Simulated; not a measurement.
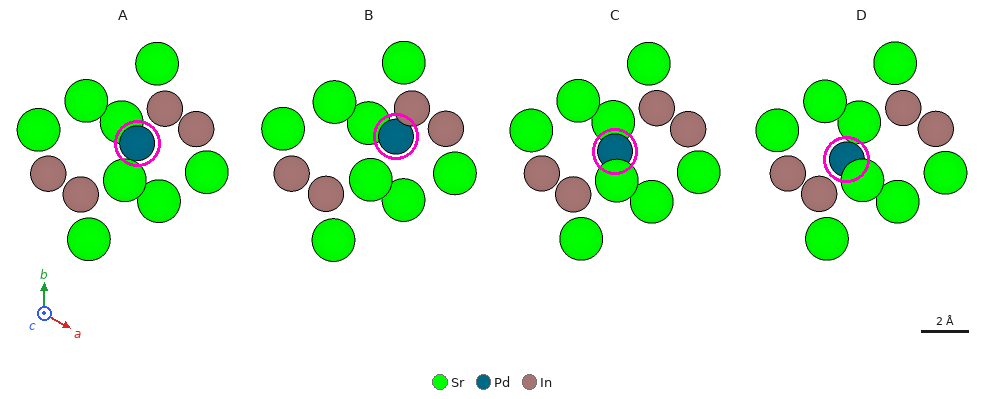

4 geometries from a converged minimum-energy path of a defect cell of composition Sr$_{8}$In$_{4}$Pd$_{7}$ with a Pd vacancy (19 atoms in the cell), shuffled. A spheres-only model of the atoms within 4.4 Å of the middle of the path, seen along the c axis. The moving atom is ringed, with any periodic copies.

The calculation used DFT, PAW plane waves, PBE. Run with plane-wave cutoff 420 eV; k-point mesh 3 × 2 × 2; Gaussian smearing 0.1 eV; 3 movable images; climbing image; force threshold 0.1 eV/Å; iteration limit 40.

Which of them lies highest in energy?

Answer. C. In order along the path, whose images run from 0 to 4: D (image 1, +0.21 eV), C (image 2, +0.45 eV), A (image 3, +0.21 eV), B (image 4, 0.00 eV). It is a vacancy jump: a nearby atom moves into the empty site and leaves its own site empty. A Pd atom travels furthest, 2.70 Å from end to end, along [2 1 0], on a straight line. At the highest image its nearest neighbour (Sr) is 3.01 Å away, against 2.74 Å at the start, and the surrounding atoms stand up to 0.18 Å off the mean of their end positions.

Limits of the set-up: the k-point mesh may be coarse for a cell with partly filled bands; the periodic images lie only 6.0 Å apart, so the values are limited by the cell's size.

The run took 110 s on 4 threads of AMD EPYC 9R45 (Zen 5), with other jobs on the host, peak memory 3.3 GiB.
